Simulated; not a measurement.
Al16HO24: single-point calculation (part 2 of 2)

Continued. System: Al16HO24 (defect cell, 41 atoms in the cell). Method: DFT PBE, scalar-relativistic, plane waves, PAW, spin-polarised; cutoff 420 eV, 3×3×3 k-mesh, Gaussian smearing of 0.05 eV, collinear spins. The structure derives from a Materials Project entry.

### What the program printed, continued
```
--- Forces (eV/Å), atoms counted from 1 ---
  atom   1  Al     0.00723510     0.00168732    -0.00419256
  atom   2  Al    -0.00611064    -0.00589122    -0.00060090
  atom   3  Al     0.00189049    -0.00351582    -0.01353160
  atom   4  Al    -0.00182811     0.00701491    -0.00172819
  atom   5  Al    -0.00328861     0.00083844     0.00081427
  atom   6  Al     0.00130099    -0.00261722     0.00090305
  atom   7  Al     0.00151369     0.00255818     0.00123160
  atom   8  Al    -0.00125392     0.00088726     0.00229122
  atom   9  Al    -0.00212015    -0.00018631     0.00226210
  atom  10  Al     0.00174241     0.00102720     0.00192265
  atom  11  Al     0.00098598    -0.00062900    -0.00222584
  atom  12  Al    -0.00030748    -0.00218046     0.00234848
  atom  13  Al     0.00074353    -0.00218905    -0.00486499
  atom  14  Al     0.00171690     0.00004242    -0.00370663
  atom  15  Al    -0.00211159     0.00004966     0.00542367
  atom  16  Al     0.00034911    -0.00243277    -0.00213718
  atom  17  O      0.01128467    -0.00387865     0.00075717
  atom  18  O      0.00254395     0.00511082    -0.00345841
  atom  19  O      0.00046805     0.00091481    -0.00054322
  atom  20  O      0.00113233     0.00162378    -0.00076503
  atom  21  O      0.00876780    -0.00664323    -0.00509643
  atom  22  O     -0.00284863    -0.00317380     0.00254256
  atom  23  O      0.00303917     0.00005648    -0.00120369
  atom  24  O      0.00675690    -0.00465997     0.00242984
  atom  25  O     -0.00936271    -0.00455342     0.00537421
  atom  26  O     -0.01036160    -0.00286573    -0.00442918
  atom  27  O     -0.00095493    -0.00309986     0.00107253
  atom  28  O     -0.00100806     0.00497271     0.00090125
  atom  29  O     -0.00571333     0.00041705    -0.00483084
  atom  30  O     -0.00208222     0.00407324     0.00017908
  atom  31  O      0.00081415     0.00084427    -0.00035592
  atom  32  O     -0.00071906     0.00833038     0.00387602
  atom  33  O      0.00296510    -0.00236441     0.00098286
  atom  34  O     -0.00853352    -0.00659780     0.00222271
  atom  35  O     -0.00069604    -0.00084317     0.00007608
  atom  36  O      0.00043805    -0.00440725    -0.00554849
  atom  37  O      0.00457856    -0.00279729     0.00161136
  atom  38  O     -0.00046168     0.01103810     0.00244516
  atom  39  O     -0.00240843     0.00160003    -0.00045857
  atom  40  O      0.00158158     0.01174083    -0.00684811
  atom  41  H      0.00032666     0.00072312     0.02488717
  max |Σ_I F_I| component: 2.93e-5 eV/Å
--- Band table (eV; the first three rows and the last of 28) ---
  k-point 0 ↑: bands = ["-12.1584", "-10.9134", "-10.9131", "-10.8968", "-10.8869", "-10.8864", "-10.8669", "-9.9551", "-9.9549", "-9.9409", "-9.7880", "-9.7506", "-9.7498", "-9.7497", "-9.5484", "-9.5075", "-9.5072", "-9.4467", "-9.4466", "-9.4174", "-9.4173", "-9.2215", "-9.2214", "-9.2013", "0.3932", "0.7338", "0.8889", "0.8892", "1.4977", "1.6698", "1.8817", "1.8819", "1.9598", "1.9600", "2.0133", "2.0135", "2.0395", "2.1327", "2.4854", "2.5164", "2.5165", "2.5522", "2.5523", "2.5931", "2.6185", "2.6188", "2.9526", "3.2126", "3.2127", "3.7181", "3.8521", "3.8524", "3.9471", "4.0828", "4.1459", "4.1461", "4.1534", "4.6426", "4.7531", "4.7532", "4.8221", "4.8294", "4.8295", "5.0010", "5.0332", "5.0333", "5.3074", "5.3075", "5.3393", "5.3867", "5.4928", "5.4931", "5.6404", "5.6406", "5.8253", "5.8622", "5.8624", "6.0219", "6.0221", "6.1054", "6.1730", "6.1731", "6.2290", "6.2292", "6.2465", "6.3027", "6.3029", "6.5279", "6.5719", "6.5721", "6.6289", "6.6473", "6.6475", "6.9843", "7.0181", "7.0182", "9.1825", "13.3679", "15.9700", "16.3967", "16.3970", "16.4655", "16.4656", "16.4694", "16.9163", "17.0083", "17.0085", "17.1239", "17.3240", "17.3243", "17.4168", "17.7795"]
  k-point 1 ↑: bands = ["-11.9939", "-11.5344", "-10.9946", "-10.9735", "-10.7042", "-10.6871", "-10.2798", "-10.1924", "-10.1717", "-9.8942", "-9.8420", "-9.7902", "-9.7551", "-9.7363", "-9.6604", "-9.6258", "-9.4596", "-9.3826", "-9.3641", "-9.3453", "-9.2914", "-9.2255", "-9.2179", "-9.2056", "0.5627", "0.7777", "0.9915", "1.1002", "1.3289", "1.4925", "1.6072", "1.6900", "1.7263", "1.8347", "1.9108", "2.0268", "2.1046", "2.1569", "2.2723", "2.3012", "2.3395", "2.4388", "2.6286", "2.7972", "2.8294", "2.9904", "3.0630", "3.1340", "3.5420", "3.5729", "3.8256", "3.8766", "4.0423", "4.1086", "4.1957", "4.3697", "4.4473", "4.5487", "4.6493", "4.6717", "4.8028", "4.9002", "4.9778", "5.0740", "5.1343", "5.1491", "5.1959", "5.3212", "5.4528", "5.4718", "5.5084", "5.5762", "5.6257", "5.6620", "5.6764", "5.7339", "5.8386", "5.8522", "5.8913", "6.0888", "6.1082", "6.1285", "6.2233", "6.2453", "6.2645", "6.3207", "6.3679", "6.4185", "6.5479", "6.5892", "6.6046", "6.6552", "6.7418", "6.7856", "6.9147", "7.0034", "9.2137", "14.0178", "15.4175", "16.3446", "16.3804", "16.4550", "16.6359", "16.7878", "16.9126", "16.9632", "17.0012", "17.1262", "17.2871", "17.3046", "17.3590", "17.4449"]
  k-point 2 ↑: bands = ["-11.9939", "-11.5344", "-10.9947", "-10.9734", "-10.7041", "-10.6872", "-10.2796", "-10.1928", "-10.1714", "-9.8943", "-9.8419", "-9.7904", "-9.7551", "-9.7361", "-9.6605", "-9.6257", "-9.4595", "-9.3826", "-9.3641", "-9.3453", "-9.2914", "-9.2256", "-9.2180", "-9.2055", "0.5628", "0.7778", "0.9912", "1.1004", "1.3288", "1.4927", "1.6073", "1.6900", "1.7263", "1.8347", "1.9109", "2.0265", "2.1049", "2.1569", "2.2721", "2.3014", "2.3395", "2.4387", "2.6287", "2.7972", "2.8295", "2.9903", "3.0631", "3.1340", "3.5419", "3.5733", "3.8256", "3.8766", "4.0421", "4.1084", "4.1959", "4.3697", "4.4473", "4.5488", "4.6492", "4.6717", "4.8028", "4.9000", "4.9778", "5.0739", "5.1342", "5.1491", "5.1958", "5.3213", "5.4527", "5.4719", "5.5084", "5.5763", "5.6256", "5.6618", "5.6767", "5.7339", "5.8383", "5.8526", "5.8912", "6.0888", "6.1081", "6.1284", "6.2234", "6.2456", "6.2645", "6.3205", "6.3682", "6.4181", "6.5483", "6.5890", "6.6044", "6.6553", "6.7417", "6.7855", "6.9148", "7.0033", "9.2136", "14.0178", "15.4174", "16.3446", "16.3804", "16.4550", "16.6360", "16.7879", "16.9126", "16.9633", "17.0009", "17.1261", "17.2871", "17.3048", "17.3592", "17.4448"]
  k-point 13 ↓: bands = ["-11.6254", "-11.6089", "-11.2266", "-11.2067", "-10.6303", "-10.6216", "-10.3746", "-10.3298", "-10.0288", "-10.0148", "-9.7337", "-9.7120", "-9.6684", "-9.6206", "-9.5581", "-9.5322", "-9.4036", "-9.3594", "-9.3329", "-9.3011", "-9.2623", "-9.2373", "-9.2299", "-9.2119", "0.6928", "0.9034", "0.9627", "1.0403", "1.0487", "1.1759", "1.1985", "1.5862", "1.8897", "1.9406", "2.0491", "2.1645", "2.2211", "2.2669", "2.3951", "2.4731", "2.5001", "2.5205", "2.7963", "2.8642", "2.9953", "3.0711", "3.2094", "3.4041", "3.4708", "3.6145", "3.8922", "3.9555", "4.1064", "4.1850", "4.3172", "4.3563", "4.5229", "4.5770", "4.6621", "4.6804", "4.7281", "4.7956", "4.8523", "4.9198", "5.0152", "5.1307", "5.2744", "5.3273", "5.3690", "5.3893", "5.5131", "5.6150", "5.6675", "5.7288", "5.7594", "5.8093", "5.8533", "5.9581", "5.9830", "6.0148", "6.0637", "6.1626", "6.1702", "6.2041", "6.2228", "6.2482", "6.3941", "6.4296", "6.6736", "6.7249", "6.7463", "6.7584", "6.8229", "6.8699", "6.9087", "6.9159", "11.6127", "15.0907", "15.5470", "15.8076", "16.0116", "16.1895", "16.4452", "16.6132", "16.7359", "16.8836", "16.9316", "16.9920", "17.1248", "17.3300", "17.4964", "17.7227"]
--- Löwdin populations: 41 sites ---
  site symbol       q [e]    m [muB]
     0     Al      1.7187     0.0005
     1     Al      1.7187     0.0005
     2     Al      1.7308    -0.0023
     3     Al      1.7187     0.0005
     4     Al      1.7080    -0.0016
     5     Al      1.7080    -0.0016
     6     Al      1.7070     0.0012
     7     Al      1.7080    -0.0016
     8     Al      1.6966     0.0019
     9     Al      1.6966     0.0019
    10     Al      1.7715     0.0476
    11     Al      1.6966     0.0019
    12     Al      1.6965     0.0021
    13     Al      1.6965     0.0021
    14     Al      1.6984     0.0003
    15     Al      1.6964     0.0021
    16      O      6.7900     0.0502
    17      O      6.7967     0.0031
    18      O      6.7968     0.0005
    19      O      6.7979     0.0014
    20      O      6.7894     0.0368
    21      O      6.7973     0.0009
    22      O      6.7972    -0.0002
    23      O      6.7972     0.0024
    24      O      6.7972     0.0024
    25      O      6.7893     0.0368
    26      O      6.7972    -0.0002
    27      O      6.7974     0.0009
    28      O      6.7967     0.0031
    29      O      6.7979     0.0014
    30      O      6.7968     0.0005
    31      O      6.7899     0.0502
    32      O      6.7978     0.0014
    33      O      6.7900     0.0501
    34      O      6.7968     0.0005
    35      O      6.7967     0.0031
    36      O      6.7973     0.0009
    37      O      6.7972     0.0024
    38      O      6.7972    -0.0002
    39      O      6.7893     0.0369
    40      H      0.9437     0.6451
  spilling = 0.008301 (of n_electrons = 193.000000)
--- Band densities, each state counted as filled ---
  window                                       electrons  max residual (eV)  cut levels
  e_range: [-1.71, -1.1]             1.000000 + 0.000000             1.1e-6           0
  e_range: [1.1, 1.71]               0.000000 + 1.000000             1.3e-4           0
  e_range: [-1.21, -1.08]            1.000000 + 0.000000             1.1e-6           0
  e_range: [1.08, 1.32]              0.000000 + 1.000000             1.3e-4           0
```

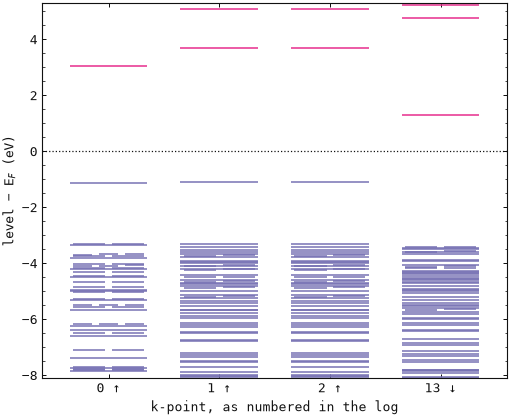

Figure 1. Kohn–Sham levels near the Fermi level (dotted) at the few k-points that the log prints; levels within 0.02 eV of each other stand side by side. Among these points the highest filled and lowest empty levels are 2.40 eV apart; the gap on the full mesh, 2.22 eV, has an edge at a point that isn't printed.

### Key numbers

- outcome: converged
- electrons treated: 193
- free energy: −22288.2515 eV
- Fermi energy: 10.324 eV
- gap on the k-point mesh: 2.22 eV
- net moment of the cell: 1.00 μB
- integrated absolute moment: 1.05 μB
- largest force (length of the vector): 0.025 eV/Å
- hardware: 4 threads of Arm Neoverse V2, 24 GiB of memory available, shared host
- wall time: 43 s (CPU time 2.8 min)
- peak memory: 1.4 GiB

Notes on the run: no lower state was ruled out.
